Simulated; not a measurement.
## Ir: band-structure calculation

System: Ir (1 atom in the cell).
Method: DFT PBEsol, scalar-relativistic, plane waves, PAW, no spin polarisation.

The structure derives from an entry of the Crystallography Open Database.

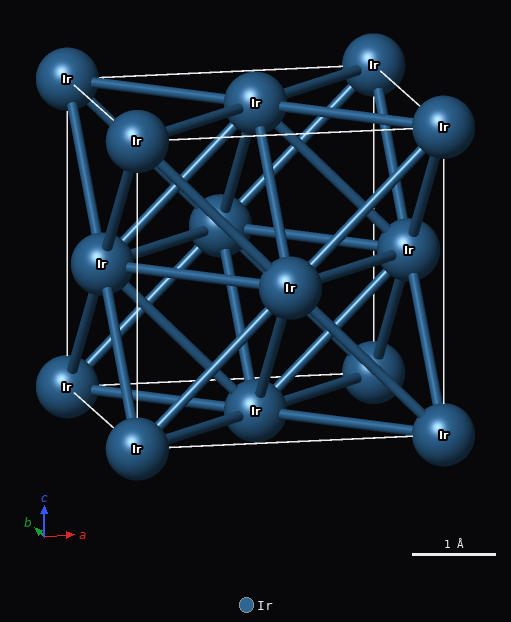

**Figure 1.** The structure (ball-and-stick view of the cell 4 times as large as that of the calculation, set on its symmetry axes, seen slightly off an axis).

### Key numbers

| quantity | value |
| --- | --- |
| outcome | converged |
| space group (tolerance 0.01 Å) | Fm-3m (225) |
| electrons treated | 17 |
| free energy | −11799.0385 eV |
| Fermi energy | 25.920 eV |
| gap on the k-point mesh | none (metallic) |
| pressure | 0.00 GPa |
| largest force (length of the vector) | under 0.001 eV/Å |
| hardware | 1 thread of Arm Neoverse V2, 24 GiB of memory available, shared host |
| wall time | 8.4 s |
| peak memory | 0.32 GiB |

### Notes

Spin–orbit coupling is left out, which matters for Ir.

### The input
```yaml
crystal:
  lattice:
    - [0.0, 1.9151294299, 1.9151294299]
    - [1.9151294299, 0.0, 1.9151294299]
    - [1.9151294299, 1.9151294299, 0.0]
  atoms:
    - { symbol: Ir, position: [0.0, 0.0, 0.0] }
basis:
  ecutwfc: 420
kpoints:
  mp_grid: { grid: [18, 18, 18] }
  band_path:
    path:
      - [[0.0, 0.0, 0.0], [0.5, 0.0, 0.5], [0.625, 0.25, 0.625]]
      - [[0.375, 0.375, 0.75], [0.0, 0.0, 0.0], [0.5, 0.5, 0.5], [0.5, 0.25, 0.75], [0.5, 0.0, 0.5]]
    npoints: 14
hamiltonian:
  xc: pbesol
scf:
  occupations: { method: gaussian, width: 0.1 }
  n_extra_bands: 6
output:
  forces: true
  stress: true
  eigenvalues: true
  populations: true
  dos: { projected: true, de: 0.02, nscf_kmesh: { grid: [27, 27, 27] } }
  bader: true
  write_density: true
  write_potential: true
  elf: true
  volumetric_format: npy
```

Command:
```bash
dft run input.yaml --threads 1 --pin off --max-ram 2560MiB --backend cpu --events-out ev --progress --plain --runs-dir out
```

### What the program printed
```
scf.n_extra_bands = 6 over 9 filled bands (N_el = 17.0): the run solves 15 bands
Engine: dft, aarch64-unknown-linux-gnu
Pseudopotentials: kind: paw
Pseudopotential: Ir, paw, valence charge 17, recommended cutoff 420 eV (normal), Ir.paw
Functional definition: PBEsol
  exchange = pbesol_x
  correlation = pbesol_c
Crystal: 1 atoms, lattice volume = 14.048 Å³
Basis set: ecut = 420 eV, 283 PW (Γ), exchange–correlation on 40×40×40 points (8 copies of the dense FFT grid, shifted against one another)
Bands: 15, of which v1, the nominal top of the filled ones, is band 9 counted from 1 (8 counted from 0)
Symmetry: 48 space group operations
Space group: Fm-3m (ITA 225), of the structure as read, at distance tolerance 2.4e-5 Å
k-points: 195 of 5832
Non-local potential: Ir, projectors of the file, l = 0: 3, l = 1: 2, l = 2: 2, l = 3: 1
PAW form: soft (Blöchl's): semilocal exchange-correlation on the pseudo side does not see the compensation charge
PAW frozen core: Ir, regenerated for the run's functional, and the local potential with it (the file was generated under x = pbe(κ = 0.804, μ = 0.2195149727645171), c = pbe(β = 0.06672455060314922))
PAW one-centre angular grid: Ir, 590 points (default); XC on 64 Gauss nodes
Initial density: superposition of atomic densities (neutral atoms: chi_scale 0, normalization atom), corrected by the library's trained network
Initial wavefunctions: pseudopotential atomic-orbital guess
Functional: x = pbesol(κ = 0.804, μ = 0.12345679012345678), c = pbesol(β = 0.046)
SCF iter   1: F=—  HF=-11799.039015 eV  |F-HF|=—  |Δ(HF+E_count)|=         —  Δρ=5.35e-3  dr2=1.50e-3  ethr=1.77e-3  ⟨swp⟩=5.0  Hψ=15249  notcnv=0  defer=89
preconditioner: auto → none  [metal: Δε(μ)=0.019 eV  Ē_g=18.306 eV  σ=0.100 eV  W_gap=0.11  n_scr=0 (ndim 8)  ℏωp=29.7 eV  f_vac=0.000  D(μ)=0.99/eV (n_scr^D=14)]
SCF iter   2: F=—  HF=-11799.038326 eV  |F-HF|=—  |Δ(HF+E_count)|=   6.89e-4  Δρ=2.33e-3  dr2=1.26e-4  ethr=8.82e-6  ⟨swp⟩=2.4  Hψ=5855  notcnv=0  defer=102
SCF iter   3: F=—  HF=-11799.038453 eV  |F-HF|=—  |Δ(HF+E_count)|=   1.27e-4  Δρ=7.59e-4  dr2=1.18e-5  ethr=7.42e-7  ⟨swp⟩=1.1  Hψ=2733  notcnv=0  defer=102
SCF iter   4: F=—  HF=-11799.038466 eV  |F-HF|=—  |Δ(HF+E_count)|=   1.32e-5  Δρ=7.55e-5  dr2=5.04e-7  ethr=6.97e-8  ⟨swp⟩=2.4  Hψ=4339  notcnv=0  defer=102
iter 5 did not close the SCF: its close was put off for the readings that it lacked (scf_convergence_deferred on its scf_iter line)
SCF iter   5: F=-11799.038466 eV  HF=-11799.038466 eV  |F-HF|=1.51e-8  |Δ(HF+E_count)|=   9.28e-8  Δρ=1.39e-5  dr2=2.13e-8  ethr=2.96e-9  ⟨swp⟩=2.0  Hψ=3590  notcnv=0  defer=102
SCF iter   6: F=-11799.038466 eV  HF=-11799.038466 eV  |F-HF|=2.38e-10  |Δ(HF+E_count)|=   7.15e-9  Δρ=1.63e-6  dr2=3.23e-10  ethr=1.25e-10  ⟨swp⟩=7.9  Hψ=15274  notcnv=0
SCF 1 converged in 6 iterations: F = -11799.038466 eV  dr2 = 3.23e-10
  greatest PAW one-centre occupation: 1.000 electrons in one spin orbital (limit 2), on the Ir atom at site 0 (counted from 0), in its partial waves of l = 0
NSCF: frozen V_eff on 86 k-points
NSCF: frozen V_eff on 560 k-points
SCF converged after 6 iterations
Free energy (F): -11799.038466 eV
Harris-Foulkes:  -11799.038466 eV  (|F-HF|=2.38e-10)
Internal energy: -11799.033491 eV  (E = F + TS)
E sigma→0 (E₀):  -11799.035978 eV
Entropy (-TS):   -0.004975 eV (-4.975 meV/atom)
Fermi energy:    25.919946 eV
--- Per-component energies (eV) ---
  E_band       = -82.142261
  E_kinetic    = 623.502398
  E_local      = -1058.034265  (includes V_loc(G=0)·N_el)
  E_nonlocal   = 75.806792
  E_hartree    = 405.512723
  E_xc         = -266.683591
  E_vxc        = -299.939971  (∫ρ·V_xc dr)
  E_paw        = -9088.723670  (= ΣΔE_a)
  E_vpaw       = -234.502031  (= ΣTr[D̂ρ^β])
  E_aug_tail   = 0.000051  (compensation charges beyond the density's cutoff)
  E_ewald      = -2490.679215
  E_core_change = 0.265285  (= ΣΔE_core)
  E_smearing   = -0.004975  (= −TS)
  E_closure    = 0.000000  (closes the sum)
  Σ components = -11799.038466   (vs F -11799.038466, Δ=0.00e0)
--- Forces (eV/Å), atoms counted from 1 ---
  atom   1  Ir    -0.00000000     0.00000000     0.00000000
  max |Σ_I F_I| component: 8.63e-32 eV/Å
--- Stress (GPa, compression-positive) ---
       -0.000545       0.000000       0.000000
        0.000000      -0.000545       0.000000
       -0.000000       0.000000      -0.000545
  P = ⅓ Tr σ = -0.0005 GPa (-0.005 kbar)
--- Band table (eV; the first three rows and the last of 195) ---
  k-point 0: bands = ["-67.0353", "-23.4768", "-23.4768", "-23.4768", "14.6251", "21.9357", "21.9357", "21.9357", "24.6838", "24.6838", "39.4277", "44.9679", "44.9679", "44.9679", "50.4580"]
  k-point 1: bands = ["-67.0332", "-23.5024", "-23.4803", "-23.4803", "14.7647", "21.8595", "21.9962", "21.9962", "24.6431", "24.6431", "39.6713", "44.3150", "45.2011", "45.2011", "51.2632"]
  k-point 2: bands = ["-67.0273", "-23.5755", "-23.4903", "-23.4903", "15.1688", "21.6643", "22.1550", "22.1550", "24.5539", "24.5539", "40.3408", "42.9852", "45.8816", "45.8816", "52.7333"]
  k-point 194: bands = ["-66.9444", "-24.0542", "-23.9734", "-23.7859", "19.4500", "20.4211", "21.4904", "24.1513", "27.4019", "34.0725", "34.2484", "35.5292", "39.2273", "50.3854", "51.0553"]
--- Löwdin populations: 1 site ---
  site symbol       q [e]
     0     Ir     16.7998
  spilling = 0.011777 (of n_electrons = 17.000000)
--- Bader charges: 1 site ---
  site symbol  charge [e]  shift [e]
     0     Ir      0.0000     0.0000
  estimated error of the sums over rays = 6.2e-7 e
```

### File bader_charges.tsv
```
# site	symbol	x_ang	y_ang	z_ang	partial_charge_e	electrons	volume_ang3	relative_density_drop	shared_charge_e	partial_wave_shift_e
# quadrature_error_electrons = 6.2e-7
0	Ir	0.0000	0.0000	0.0000	0.00000	77.00000	14.05	-	0.00000	0.00000
```

### File populations.tsv
```
# site	symbol	l	j	q
# orbitals = lowdin
# n_electrons = 17.000000
# spilling = 0.011777
0	Ir	0_5S	-	1.988673
0	Ir	0_6S	-	0.971229
0	Ir	1_5P	-	5.996881
0	Ir	2_5D	-	7.843014
```

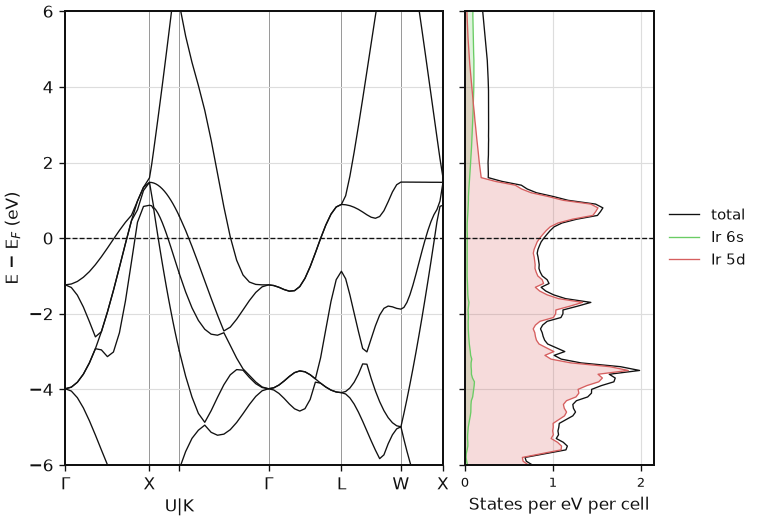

**Figure 2.** Band structure along Γ–X–U|K–Γ–L–W–X and density of states (projected on Löwdin-orthogonalised atomic shells), with energies from the Fermi level. Bands cross the Fermi level: a metal at this level of theory.

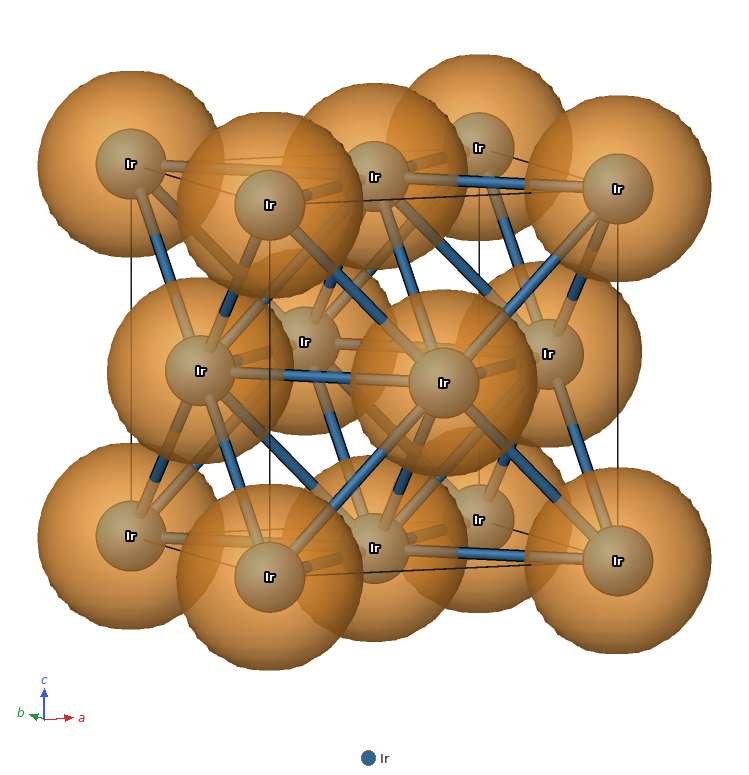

**Figure 3.** Isosurface of the valence pseudo-density at 1 e/Å³ (orange), seen slightly off an axis. Sticks mark near contacts. The outline is the cell set on symmetry axes. At this value the density breaks into separate islands; it holds about 70 % of the electrons treated as valence (semicore included). It is pinched off along the Ir–Ir (2.71 Å) contacts. On the grid the lowest density along these lines, outside the cores, is 0.45 e/Å³ (Ir–Ir, 2.71 Å). The fields are those of the smooth PAW valence density.

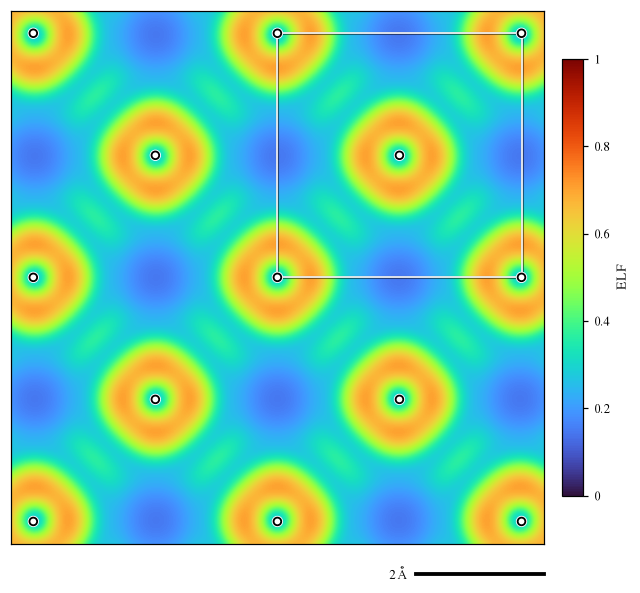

**Figure 4.** ELF on the (001) plane of the conventional cell. Circles mark the nuclei in the plane (Ir). The section cuts through Ir sites. Ir–Ir (2.71 Å): the ELF is about 0.35 at the midpoint, which marks nearly free electrons, as in a simple metal. The strong features right at Ir lie inside the PAW spheres (semicore, d or f shells) and say nothing about bonding.
